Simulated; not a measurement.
System: GaNi.

The calculation's input:

```
crystal:
  lattice:
    - [2.9180132645, 0.0, 0.0]
    - [0.0, 2.9180132645, 0.0]
    - [0.0, 0.0, 2.9180132645]
  atoms:
    - { symbol: Ga, position: [0.0, 0.0, 0.0] }
    - { symbol: Ni, position: [0.5, 0.5, 0.5] }
basis:
  ecutwfc: 500
kpoints:
  mp_grid: { grid: [18, 18, 18] }
  band_path:
    path:
      - [[0.0, 0.0, 0.0], [0.0, 0.5, 0.0], [0.5, 0.5, 0.0], [0.0, 0.0, 0.0], [0.5, 0.5, 0.5], [0.0, 0.5, 0.0]]
      - [[0.5, 0.5, 0.5], [0.5, 0.5, 0.0]]
    npoints: 14
hamiltonian:
  xc: r2scan
scf:
  occupations: { method: gaussian, width: 0.1 }
  n_extra_bands: 6
output:
  forces: true
  stress: true
  eigenvalues: true
  populations: true
  dos: { projected: true, de: 0.02, nscf_kmesh: { grid: [22, 22, 22] } }
  bader: true
  write_density: true
  write_potential: true
  elf: true
  volumetric_format: npy
```

Launched as:

```sh
dft run input.yaml --threads 1 --pin off --max-ram 2560MiB --backend cpu --events-out ev --progress --plain --runs-dir out
```

Below, planes, directions and counts refer to the conventional cell (a = 2.92 Å, b = 2.92 Å, c = 2.92 Å, α = 90.00°, β = 90.00°, γ = 90.00°).

Space group Pm-3m; a structure taken from a database or generated by program, which may or may not match a known phase; computed pressure about −7 GPa in this cell; computed without spin polarisation.

Method: DFT r2SCAN, scalar-relativistic, plane waves, PAW.

**Predict the valence pseudo-density and electron localisation function between the atoms.**

Ga–Ni (2.53 Å): ρ is about 0.3 e/Å³ halfway; the ELF is about 0.30 at the midpoint.
Bader's partition of the density gives Ga +0.32 and Ni −0.32 e.

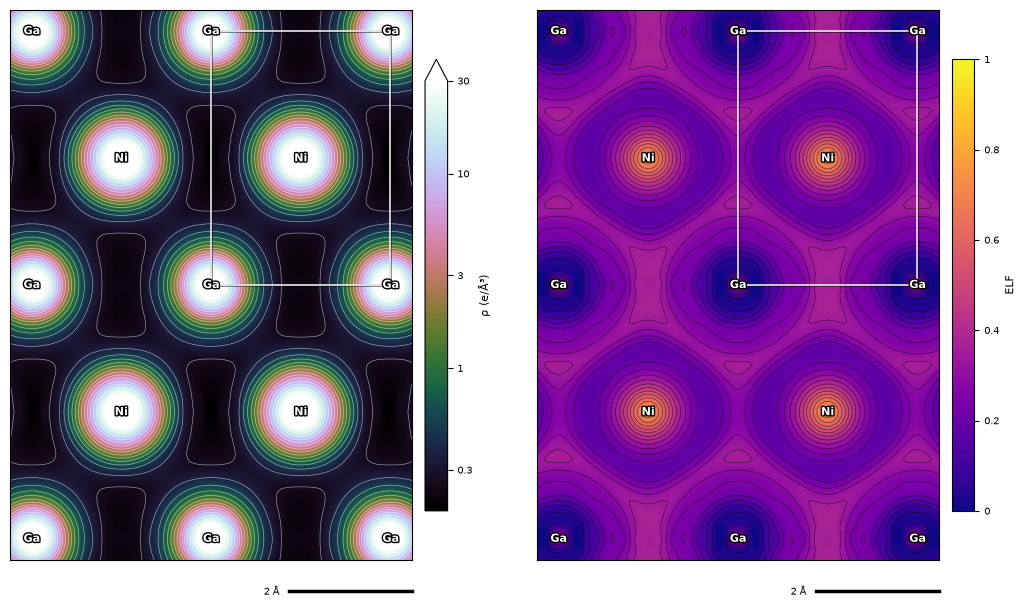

Computed valence pseudo-density and electron localisation function on the (101) plane of the conventional cell, in this order. 

Core electrons are frozen (PAW), and the valence fields are smoothed inside the atomic spheres.

The r2SCAN single point behind this (2 atoms in its input) took 26 s (wall time) on one thread of Intel Xeon 6975P-C (Granite Rapids), with a peak memory of 0.54 GiB. The host was shared, and the program was a development build.
